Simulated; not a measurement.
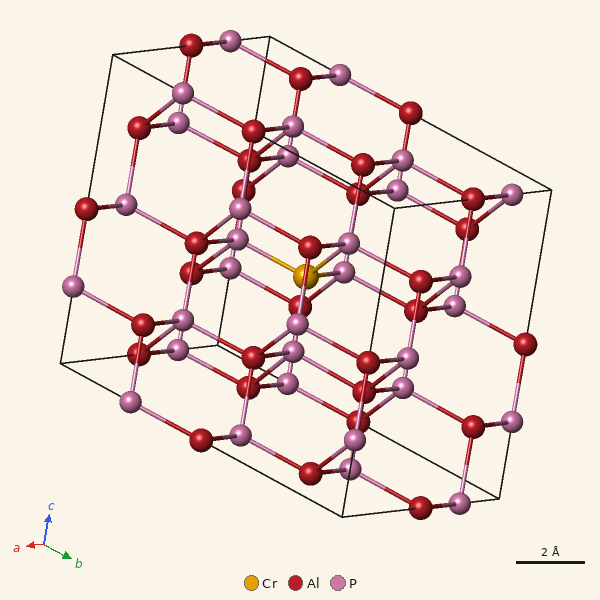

Structure drawing (ball-and-stick), viewed from a general direction. One supercell is framed, with atoms on its boundary repeated. The host is AlP, in a cell of 32 sites, and the cell carries a charge of +1.

Q: What kind of defect was put in?

A: Chromium on an aluminium site (a substitutional impurity). It is bonded to four P in a tetrahedral arrangement at about 2.3 Å.

Method used: DFT PBE, scalar-relativistic, plane waves, PAW. It ran with wavefunction cutoff 420 eV, k-grid 2×2×2, Gaussian smearing of 0.01 eV, collinear spins.

Q: Does the calculation give a net moment?

A: Yes, 2.0 μB in the cell.

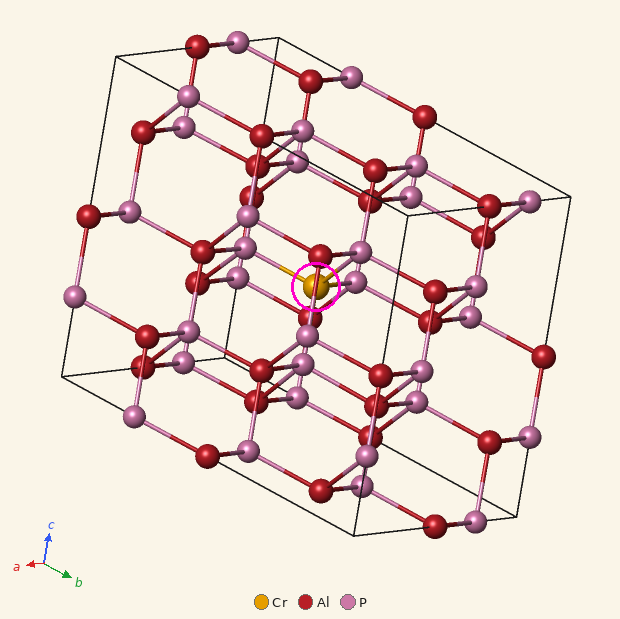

The same cell with a ring at the defect's site.

The atoms were relaxed in the host's cell with DFT PBE, scalar-relativistic, plane waves, PAW.

Timing: the PBE relaxation behind this (32 atoms in its input) took 38 s of wall time on 4 threads of Arm Neoverse V1, with a peak memory of 1.6 GiB. The machine was shared, so the time is rough. The program was a development build.
